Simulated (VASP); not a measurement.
# Optical-spectrum calculation of ZrN (part 4 of 4)

Continued. System: ZrN (Fm-3m, 2 atoms in the cell). Method: Kohn-Sham DFT of a periodic cell, PBE, spin-orbit coupling, VASP PAW PBE potentials, recommended, no spin polarisation (VASP 6.6.1); cutoff 520 eV, 18×18×18 k-mesh, Gaussian smearing of 0.05 eV. The structure derives from an entry of the Crystallography Open Database.

Geometry of the input (Å; fractional positions):
```
0.0000  2.2769  2.2769
2.2769  0.0000  2.2769
2.2769  2.2769  0.0000
Zr 0.5000  0.5000  0.5000
N  0.0000  0.0000  0.0000
```

CONTCAR
```
ZrN
   1.00000000000000
     0.0000000000000000    2.2769435764999999    2.2769435764999999
     2.2769435764999999    0.0000000000000000    2.2769435764999999
     2.2769435764999999    2.2769435764999999    0.0000000000000000
  Zr              N
     1     1
Direct
     0.5000000000000000    0.5000000000000000    0.5000000000000000
     0.0000000000000000    0.0000000000000000    0.0000000000000000

  0.00000000E+00  0.00000000E+00  0.00000000E+00
  0.00000000E+00  0.00000000E+00  0.00000000E+00
```

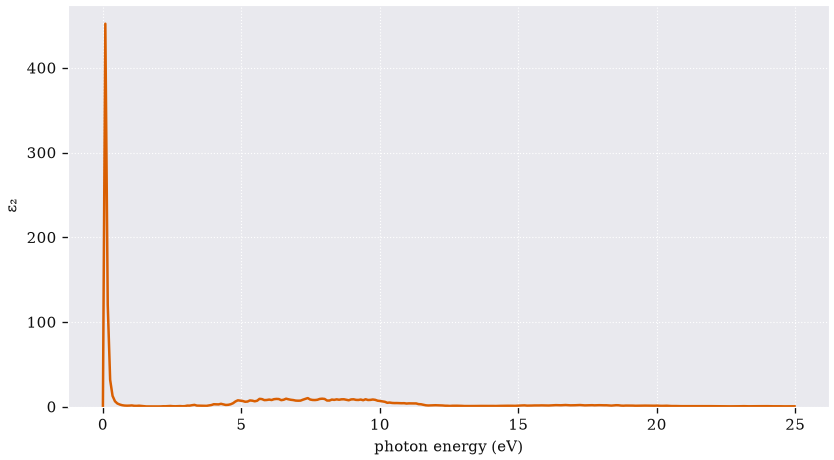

**Figure 1.** Imaginary part of the dielectric function (first component that the program prints). The highest peak, 452.0, lies at 0.09 eV.

Results in brief

| quantity | value |
| --- | --- |
| outcome | converged |
| space group (tolerance 0.01 Å) | Fm-3m (225) |
| electrons treated | 17 |
| free energy | −20.4230 eV |
| Fermi energy of the self-consistent step | 12.214 eV |
| gap on the k-point mesh | none (metallic) |
| pressure | 7.34 GPa |
| largest force (length of the vector) | under 0.001 eV/Å |
| wall time | 3 min (CPU time 12 min) |
| peak memory | 0.94 GiB |

The cell holds an odd number of electrons but the run has no spin polarisation. The cell is under a pressure of 7.3 GPa at this level, so it is not at its volume of zero pressure.

Hardware: 4 MPI ranks of Intel Xeon Platinum 8488C (Sapphire Rapids). The host was shared with other jobs.
